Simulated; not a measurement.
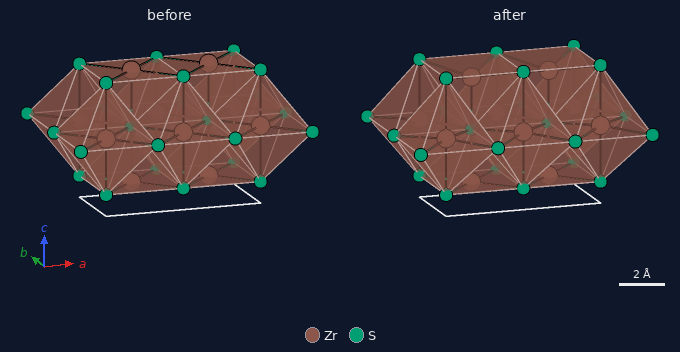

The structure of a slab of composition ZrS (cut from the Fm-3m phase) before (left) and after (right) a constrained relaxation, at one scale.

A polyhedral model of the 2 × 1 repeat of the cell, outlined in the plane, without the vacuum, seen slightly off an axis.

Case: clean slab, lower half held. The slab is the (1 0 0) face of ZrS. 2 atoms are held fixed.

Computed with DFT PBE, scalar-relativistic, plane waves, PAW.

Input file:
```yaml
crystal:
  lattice:
    - [3.6971220904, 0.0, 0.0]
    - [0.0, 3.6971220904, 0.0]
    - [0.0, 0.0, 22.2285202019]
  atoms:
    - { symbol: Zr, position: [0.5, 0.5, 0.3823916267] }
    - { symbol: S, position: [0.0, 0.0, 0.3823916267] }
    - { symbol: Zr, position: [0.0, 0.0, 0.5] }
    - { symbol: S, position: [0.5, 0.5, 0.5] }
    - { symbol: Zr, position: [0.5, 0.5, 0.6176083733] }
    - { symbol: S, position: [0.0, 0.0, 0.6176083733] }
basis:
  ecutwfc: 420
kpoints:
  mp_grid: { grid: [8, 8, 1] }
hamiltonian:
  xc: pbe
scf:
  occupations: { method: gaussian, width: 0.1 }
output:
  forces: true
  eigenvalues: true
  write_density: true
  write_potential: true
  elf: true
  volumetric_format: npy
relax:
  adjacent_minimum: "off"
  f_tol: 0.03
  max_steps: 70
  constraints: [{ sites: [0, 1] }]
efield:
  axis: 3
  dipole_correction: true
  ramp_width: 0.04
```

Command:
```bash
dft run input.yaml --threads 1 --pin off --max-ram 2560MiB --backend cpu --events-out ev --progress --plain --runs-dir out
```

Summarise the run.

Over 4 accepted moves (5 points after the start) the energy falls by 0.449 eV per cell of the calculation. The largest force component left free by the constraints goes from 1.7 to 0.022 eV/Å. 1 step only repeated the SCF at the same geometry. Zr5 moves most: 0.33 Å along the normal (−c). By element the largest moves are Zr 0.33 Å, S 0.21 Å. The lattice vectors keep their values. Some distances before and after: Zr3–Zr5 3.697 → 3.467 Å, Zr3–S6 2.614 → 2.814 Å, S4–Zr5 2.614 → 2.429 Å, Zr1–S4 2.614 → 2.473 Å. Among the angles between lasting bonds that change: S6–Zr5–S6 180.0° → 156.8°, Zr5–S6–Zr5 180.0° → 156.8°, S4–Zr5–S6 90.0° → 101.6°. Cost: 2.8 min on 1 thread of Intel(R) Xeon(R) Processor @ 2.70GHz, on a shared host, peak memory 0.51 GiB.
